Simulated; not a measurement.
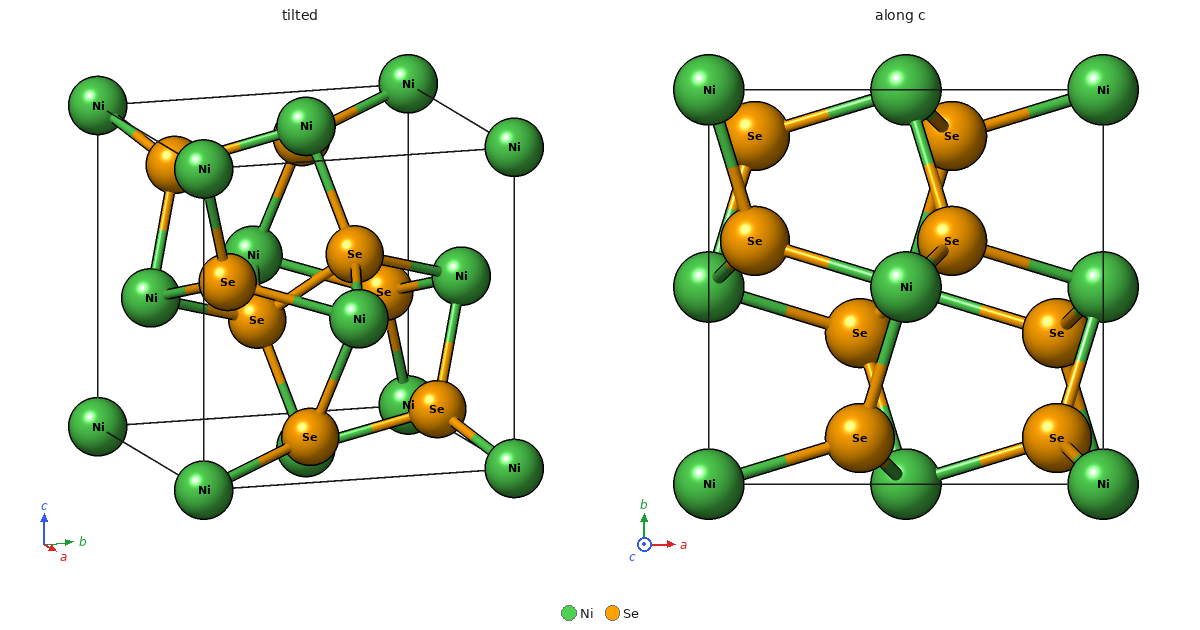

The figure gives a ball-and-stick picture of the atoms, viewed slightly off an axis and along the c axis. The wireframe shows the conventional unit cell.

### Read off the composition.

NiSe2. The cell holds 4 Ni, 8 Se, counting shared atoms by their share.

### Which of the Bravais lattices applies?

Primitive cubic.

### Describe the connectivity.

The bonds build a three-dimensional framework.

It derives from a structure as deposited in the Crystallography Open Database. Earlier steps of the study may have refined or changed the cell and positions. A calculation with the program used it as input.

Cost: the PBE single point behind this (12 atoms in its input) took 29 s of wall time on 2 threads of Arm Neoverse V1. The host was shared with other jobs. The program was a development build.
